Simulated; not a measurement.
# InP: one change and its effect

System: InP (4 atoms in the cell).
Method of run 1: DFT, PBE, plane waves, PAW, no spin polarisation.

The structure derives from a Materials Project entry. The geometry comes from this level: r2SCAN. Text and figures count atoms from 1; the logs count them from 0 in places.

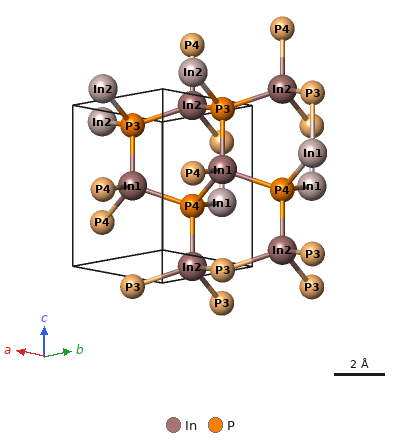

Figure 1. The input geometry (ball-and-stick view of the cell of the calculation, repeated 1 × 2 × 1, seen at an oblique angle; neighbours outside the cell are drawn fainter; atoms are numbered from 1 in the order of the input). Near neighbours in the crystal (not all of them lie inside the picture): In has 4 P at 2.56 Å; P has 4 In at 2.56 Å.

### The input, run 1
```yaml
crystal:
  lattice:
    - [4.1703661326, 0.0, 0.0]
    - [-2.0851830663, 3.6116430139, 0.0]
    - [0.0, 0.0, 6.8447261445]
  atoms:
    - { symbol: In, position: [0.6666666667, 0.3333333333, 0.5002426647] }
    - { symbol: In, position: [0.3333333333, 0.6666666667, 0.0002426647] }
    - { symbol: P, position: [0.6666666667, 0.3333333333, 0.8747583353] }
    - { symbol: P, position: [0.3333333333, 0.6666666667, 0.3747583353] }
kpoints:
  mp_grid: { grid: [12, 12, 4] }
  band_path:
    path:
      - [0.0, 0.0, 0.0]
      - [0.5, 0.0, 0.0]
      - [0.3333333333, 0.3333333333, 0.0]
      - [0.0, 0.0, 0.5]
      - [0.5, 0.0, 0.5]
      - [0.3333333333, 0.3333333333, 0.5]
    npoints: 1
hamiltonian:
  xc: pbe
scf:
  occupations: { method: fixed }
  n_extra_bands: 5
output:
  forces: true
  stress: true
  eigenvalues: true
```

Command:
```bash
dft run input.yaml --threads 2 --pin off --max-ram 2764MiB --backend cpu --events-out ev --progress --plain --runs-dir out
```

Hardware: 2 threads of Arm Neoverse V2, 24 GiB of memory available, shared host.

### Output, shortened to warnings, some set-up lines, iterations and results (run 1)
```
Basis set: ecut = 420 eV, 1985 PW (Γ), exchange–correlation on 60×60×96 points (8 copies of the dense FFT grid, shifted against one another)
Symmetry: 12 space group operations
k-points: 57 of 576 (time reversal used)
Initial density: superposition of atomic densities (neutral atoms: chi_scale 0, normalization atom), corrected by the library's trained network
[...]
SCF iter   1: F=—  HF=-12707.987727 eV  |F-HF|=—  |Δ(HF+E_count)|=         —  Δρ=1.87e-3  dr2=7.65e-3  ethr=1.77e-3  ⟨swp⟩=5.4  Hψ=5708  notcnv=0  defer=167
SCF iter   2: F=—  HF=-12707.981751 eV  |F-HF|=—  |Δ(HF+E_count)|=   5.98e-3  Δρ=9.15e-4  dr2=1.11e-3  ethr=2.13e-5  ⟨swp⟩=2.8  Hψ=2978  notcnv=0  defer=170
SCF iter   3: F=—  HF=-12707.981601 eV  |F-HF|=—  |Δ(HF+E_count)|=   1.50e-4  Δρ=2.89e-4  dr2=1.62e-4  ethr=3.08e-6  ⟨swp⟩=3.0  Hψ=2402  notcnv=0  defer=168
SCF iter   4: F=—  HF=-12707.981659 eV  |F-HF|=—  |Δ(HF+E_count)|=   5.76e-5  Δρ=1.33e-4  dr2=2.53e-5  ethr=4.50e-7  ⟨swp⟩=2.0  Hψ=1589  notcnv=0  defer=166
SCF iter   5: F=—  HF=-12707.981686 eV  |F-HF|=—  |Δ(HF+E_count)|=   2.75e-5  Δρ=2.39e-5  dr2=7.17e-7  ethr=7.04e-8  ⟨swp⟩=3.0  Hψ=2599  notcnv=0  defer=163
SCF iter   6: F=-12707.981687 eV  HF=-12707.981687 eV  |F-HF|=8.15e-8  |Δ(HF+E_count)|=   1.06e-6  Δρ=4.59e-6  dr2=2.80e-8  ethr=2.78e-10  ⟨swp⟩=13.2  Hψ=8658  notcnv=0
SCF 1 converged in 6 iterations: F = -12707.981687 eV  dr2 = 2.80e-8
NSCF: frozen V_eff on 6 k-points
SCF converged after 6 iterations
Free energy (F): -12707.981687 eV
Harris-Foulkes:  -12707.981687 eV  (|F-HF|=8.15e-8)
Internal energy: -12707.981687 eV  (E = F + TS)
E sigma→0 (E₀):  -12707.981687 eV
Fermi energy:    6.740618 eV
--- Per-component energies (eV) ---
  E_band       = -112.965296
  E_kinetic    = 626.087090
  E_local      = -2830.101978  (includes V_loc(G=0)·N_el)
  E_nonlocal   = 802.833702
  E_hartree    = 1116.024303
  E_xc         = -552.708496
  E_vxc        = -319.087783  (∫ρ·V_xc dr)
  E_paw        = -9450.450326  (= ΣΔE_a)
  E_vpaw       = -624.750639  (= ΣTr[D̂ρ^β])
  E_aug_tail   = 0.000058  (compensation charges beyond the density's cutoff)
  E_ewald      = -2419.666040
  E_smearing   = -0.000000  (= −TS)
  E_closure    = 0.000000  (closes the sum)
  Σ components = -12707.981687   (vs F -12707.981687, Δ=0.00e0)
--- Forces (eV/Å), atoms counted from 1 ---
  atom   1  In     0.00000000    -0.00000000    -0.00365281
  atom   2  In     0.00000000     0.00000000    -0.00365281
  atom   3  P      0.00000000    -0.00000000     0.00365535
  atom   4  P      0.00000000     0.00000000     0.00365535
  max |Σ_I F_I| component: 5.07e-6 eV/Å
--- Stress (GPa, compression-positive) ---
        1.618313      -0.000000      -0.000000
       -0.000000       1.618313       0.000000
       -0.000000       0.000000       1.651041
  P = ⅓ Tr σ = 1.6292 GPa (16.292 kbar)
```

Run 2 used a changed input.

### The two runs side by side

| quantity | run 1 | run 2 |
| --- | --- | --- |
| outcome | converged | converged |
| free energy per atom (eV) | −3176.9954 | −3185.8648 |
| gap on the mesh (eV) | 0.65 | 1.10 |
| pressure (GPa) | 1.63 | −0.03 |
| largest force (eV/Å) | 0.004 | 0.003 |
| SCF iterations | 6 | 6 |
| irreducible k-points | 57 | 57 |
| plane waves at Γ | 1985 | 2623 |
| wall time (shared host) | 6.7 s | 15 s |

Which change of the input explains these differences?

The change (lines with − go, lines with + come):
```diff
-  xc: pbe
+  xc: r2scan
```

The total energies belong to different methods, so their difference says nothing on which is more stable or more accurate. The gap on the mesh goes from 0.65 to 1.10 eV. The pressure goes from 1.63 to −0.03 GPa. The functional changes from PBE to r2SCAN. The number of SCF iterations is the same. The default cutoff goes from 420 to 500 eV with the change. The plane waves at Γ go from 1985 to 2623. On the same kind of shared host run 2 took about 2.3 times as long.

### Output, shortened to warnings, some set-up lines, iterations and results (run 2)
```
Basis set: ecut = 500 eV, 2623 PW (Γ), exchange–correlation on 128×128×200 points (64 copies of the dense FFT grid, shifted against one another)
Symmetry: 12 space group operations
k-points: 57 of 576 (time reversal used)
Initial density: superposition of atomic densities (neutral atoms: chi_scale 0, normalization atom), corrected by the library's trained network
[...]
SCF iter   1: F=—  HF=-12743.446445 eV  |F-HF|=—  |Δ(HF+E_count)|=         —  Δρ=6.78e-3  dr2=3.61e-2  dr2_τ=2.07e-2  ethr=1.77e-3  ⟨swp⟩=5.3  Hψ=5827  notcnv=0  defer=168
SCF iter   2: F=—  HF=-12743.458833 eV  |F-HF|=—  |Δ(HF+E_count)|=   1.24e-2  Δρ=2.47e-3  dr2=3.87e-3  dr2_τ=2.06e-4  ethr=1.00e-4  ⟨swp⟩=2.8  Hψ=2945  notcnv=0  defer=169
SCF iter   3: F=—  HF=-12743.459132 eV  |F-HF|=—  |Δ(HF+E_count)|=   2.99e-4  Δρ=9.07e-4  dr2=6.53e-4  dr2_τ=1.46e-5  ethr=1.07e-5  ⟨swp⟩=2.7  Hψ=2023  notcnv=0  defer=169
SCF iter   4: F=—  HF=-12743.459284 eV  |F-HF|=—  |Δ(HF+E_count)|=   1.52e-4  Δρ=1.10e-4  dr2=1.77e-5  dr2_τ=4.74e-7  ethr=1.81e-6  ⟨swp⟩=2.7  Hψ=1952  notcnv=0  defer=168
SCF iter   5: F=—  HF=-12743.459293 eV  |F-HF|=—  |Δ(HF+E_count)|=   8.78e-6  Δρ=2.66e-5  dr2=6.12e-7  dr2_τ=1.38e-8  ethr=4.93e-8  ⟨swp⟩=2.0  Hψ=2279  notcnv=0  defer=165
SCF iter   6: F=-12743.459293 eV  HF=-12743.459293 eV  |F-HF|=2.53e-9  |Δ(HF+E_count)|=   5.46e-8  Δρ=5.30e-6  dr2=4.12e-8  dr2_τ=2.57e-9  ethr=2.78e-10  ⟨swp⟩=12.5  Hψ=8286  …
SCF 1 converged in 6 iterations: F = -12743.459293 eV  dr2 = 4.12e-8
NSCF: frozen V_eff on 6 k-points
SCF converged after 6 iterations
Free energy (F): -12743.459293 eV
Harris-Foulkes:  -12743.459293 eV  (|F-HF|=2.53e-9)
Internal energy: -12743.459293 eV  (E = F + TS)
E sigma→0 (E₀):  -12743.459293 eV
Fermi energy:    6.563258 eV
--- Per-component energies (eV) ---
  E_band       = -132.161084
  E_kinetic    = 625.371402
  E_local      = -2832.990641  (includes V_loc(G=0)·N_el)
  E_nonlocal   = 803.068895
  E_hartree    = 1119.350916
  E_xc         = -517.493331
  E_vxc        = -341.751298  (∫ρ·V_xc dr)
  E_paw        = -9522.849917  (= ΣΔE_a)
  E_vpaw       = -644.962946  (= ΣTr[D̂ρ^β])
  E_aug_tail   = 0.000017  (compensation charges beyond the density's cutoff)
  E_vtau       = 20.406433  (kinetic-family band-sum trace: ∫τ·v_τ [+ j·A + Jᵃ·Aᵃ] dr)
  E_ewald      = -2419.666040
  E_core_change = 1.749407  (= ΣΔE_core)
  E_smearing   = -0.000000  (= −TS)
  E_closure    = -0.000000  (closes the sum)
  Σ components = -12743.459293   (vs F -12743.459293, Δ=0.00e0)
--- Forces (eV/Å), atoms counted from 1 ---
  atom   1  In     0.00000000    -0.00000000    -0.00296713
  atom   2  In     0.00000000     0.00000000    -0.00296713
  atom   3  P     -0.00000000    -0.00000000     0.00295493
  atom   4  P      0.00000000     0.00000000     0.00295493
  max |Σ_I F_I| component: 2.44e-5 eV/Å
--- Stress (GPa, compression-positive) ---
       -0.051901       0.000000      -0.000000
        0.000000      -0.051901       0.000000
       -0.000000       0.000000       0.001314
  P = ⅓ Tr σ = -0.0342 GPa (-0.342 kbar)
```
